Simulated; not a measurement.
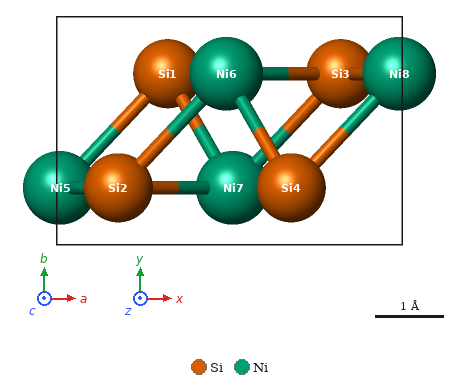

Energy scan for crystalline SiNi (Pnma), in which the cell is strained along y alone, with the atoms kept at their fractional coordinates. x, y and z are the Cartesian axes of the input. The picture shows the reference cell. A ball-and-stick model of the cell of the calculation, seen along the c axis.

These are results of an electronic-structure code, DFT PBEsol, scalar-relativistic, plane waves, PAW, not measurements. (plane-wave cutoff 420 eV; k-point mesh 8 × 12 × 8; occupations gaussian; smearing width 0.15 eV; no spin polarisation). Energies (free energies at the smearing named) are counted from the relaxed crystal.

Input file:
```yaml
crystal:
  lattice:
    - [5.0878282843, 0.0, 0.0]
    - [0.0, 3.357771491, 0.0]
    - [0.0, 0.0, 5.5278301702]
  atoms:
    - { symbol: Si, position: [0.3214276657, 0.75, 0.0865554855] }
    - { symbol: Si, position: [0.1785723343, 0.25, 0.5865554855] }
    - { symbol: Si, position: [0.8214276657, 0.75, 0.4134445145] }
    - { symbol: Si, position: [0.6785723343, 0.25, 0.9134445145] }
    - { symbol: Ni, position: [0.009300731, 0.25, 0.1873863638] }
    - { symbol: Ni, position: [0.490699269, 0.75, 0.6873863638] }
    - { symbol: Ni, position: [0.509300731, 0.25, 0.3126136362] }
    - { symbol: Ni, position: [0.990699269, 0.75, 0.8126136362] }
basis:
  ecutwfc: 420
kpoints:
  mp_grid: { grid: [8, 12, 8] }
hamiltonian:
  xc: pbesol
scf:
  occupations: { method: gaussian, width: 0.15 }
output:
  forces: true
  stress: true
  eigenvalues: true
  write_density: true
  write_potential: true
  elf: true
  volumetric_format: npy
```

Launched with:
```bash
dft run input.yaml --threads 2 --pin off --max-ram 5120MiB --backend cpu --events-out ev --progress --plain --runs-dir out
```

### What energies does the calculation give (the strain: −0.0200, −0.0150, −0.0100, −0.0050, 0.0000, 0.0050, 0.0100, 0.0150, 0.0175, 0.0200)?

| strain | energy change (meV/atom) |
| --- | --- |
| −0.0200 | 4.59 |
| −0.0150 | 2.60 |
| −0.0100 | 1.18 |
| −0.0050 | 0.32 |
| 0.0000 | 0.00 |
| 0.0050 | 0.22 |
| 0.0100 | 0.98 |
| 0.0150 | 2.24 |
| 0.0175 | 3.07 |
| 0.0200 | 4.01 |

The lowest computed point lies at the strain 0.00 (0.00 meV/atom). The end points stand at 4.59 meV/atom (−0.02) and 4.01 meV/atom (0.02). The curvature at zero strain, (1/V) d²E/dε², is about 290 GPa; it is C₂₂ with clamped ions. The distortion keeps the space group Pnma. At the strain −0.02 the cell of the drawing goes b 3.358 → 3.291 Å.

As a plot:

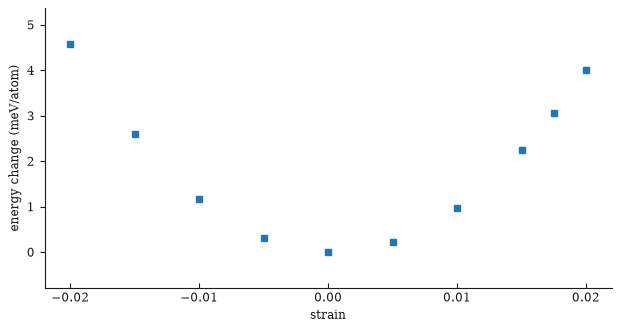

Limits of the set-up: an element that often carries a moment was run without spin polarisation.

Cost: 10 of the runs behind this (PBEsol single point; inputs of 8 atoms) took 26 to 44 s of wall time each (median 28 s), on 2 threads of Intel Xeon Platinum 8259CL (Skylake/Cascade Lake). The hosts were shared, and the program was a development build.
